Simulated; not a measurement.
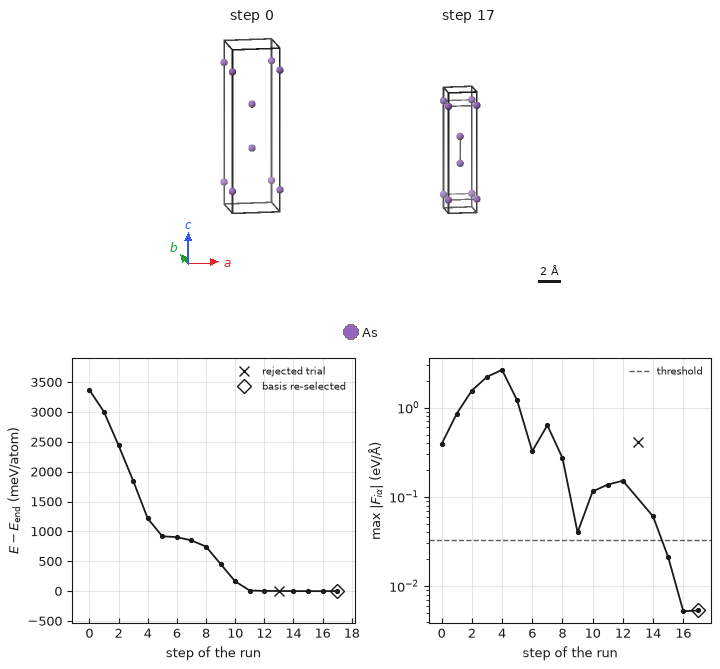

First and last geometry of a relaxation of crystalline As (set up in I4/mmm) (coarse preliminary run), with the history of the run. The picture is a ball-and-stick view of the conventional cell (2 times the calculation's cell), seen slightly off an axis. Lengths and directions refer to the drawn axes.

Case: 4 of 4 Ca taken out, relaxed.

All numbers below come from DFT PBE, scalar-relativistic, plane waves, PAW. Set-up: plane-wave cutoff 420 eV; k-point mesh 6 × 6 × 6; occupations gaussian; smearing width 0.1 eV; no spin polarisation; cell and atoms relaxed; force threshold 0.0325 eV/Å; at most 70 steps.

> What do the curves and the structures tell?

It converged. The largest moves relative to the cell, 0.27 Å, are those of As atoms. The volume changes by −73.7 %, with a = b 4.576 → 2.735 Å (−40.2 %), c 15.847 → 11.676 Å (−26.3 %). Near-neighbour distances that change, for instance: As–As 4.576 → 2.735 Å, As–As 4.255 → 2.602 Å. New near contacts form: As–As (4.25 → 2.60 Å). The space group stays I4/mmm (No. 139). The energy falls by 3369 meV per atom in 15 accepted moves (17 points after the start). The largest force component goes from 0.39 to 0.0053 eV/Å. Pressure: −3.62 GPa at the start and 0.01 GPa at the end. The line search rejected the trial step at point 13 of the run, counted from 0. The SCF was repeated once at an unchanged geometry on a basis and grid sized afresh for the cell, which shifted the energy by 0.9 meV per atom at most. Cost: 47 s on 2 threads of Arm Neoverse V1, on a shared host, peak memory 0.43 GiB.
